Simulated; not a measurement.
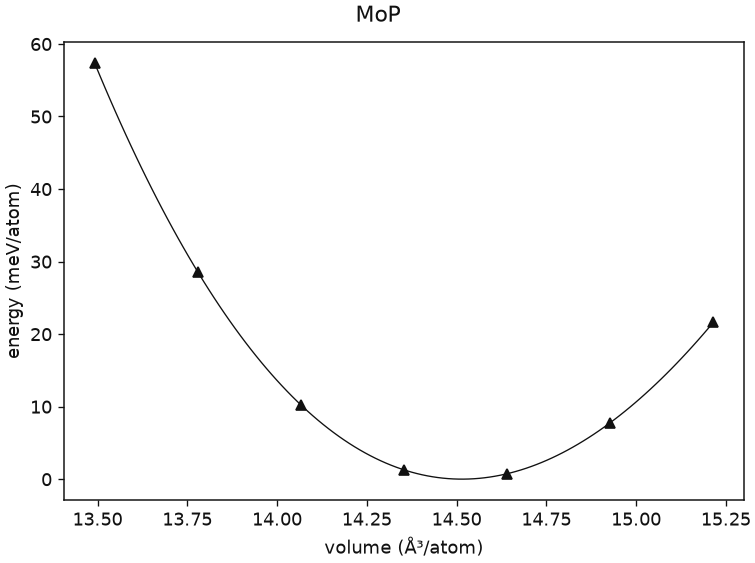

The plot gives the computed energy against volume for MoP, space group P-6m2 (No. 187).

Structure:
```yaml
crystal:
  lattice:
    - [3.22300, 0.00000, 0.00000]
    - [-1.61150, 2.79120, 0.00000]
    - [0.00000, 0.00000, 3.19100]
  atoms:
    - { symbol: Mo, position: [0.00000, 0.00000, 0.00000] }
    - { symbol: P, position: [0.33333, 0.66667, 0.50000] }
```

Method: plane-wave DFT, no spin polarisation; energies at scaled volumes of the given cell, shape and fractions fixed, counted from the fit's minimum, third-order Birch-Murnaghan fit. Level: PBE.

k mesh 10×10×8; occupations Fermi–Dirac; smearing width 0.05 eV; potentials built-in PAW; wave cutoff 420 eV; density cutoff 1680 eV.

This calculation gives: equilibrium volume 14.52 Å³/atom and bulk modulus 223 GPa.

Now the level changes from PBE to LDA. How do these quantities change?

The equilibrium volume falls from 14.52 to 13.91 Å³/atom (−4.2 %) and the bulk modulus rises from 223 to 251 GPa (+13 %). As usual, the local density approximation binds more tightly than this gradient-corrected functional.

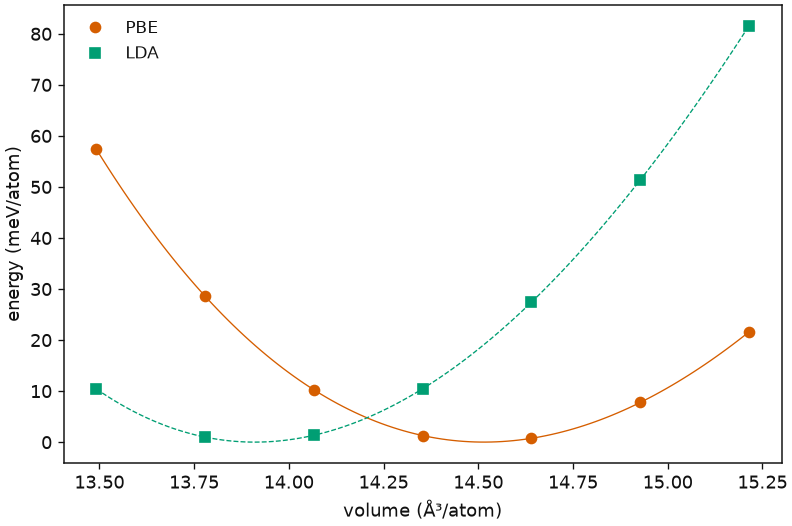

The two results together.

For both, limits of the calculation: the atomic fractions, and in a volume scan the shape, are frozen while scaling, which makes layered, chain and framework solids too stiff.

V0 and the bulk modulus come from third-order Birch–Murnaghan fits.

Wall-clock times with 2 atoms in the input: PBE single point (7 runs), 1.5 to 2.4 s each; LDA single point (7 runs), 1.5 to 2.3 s each; PBE equation of state, 12 s; LDA equation of state, 13 s. They ran on one thread of Intel Xeon at 2.3 GHz. This isn't a like-for-like benchmark. The hosts were shared, and the program was a development build.
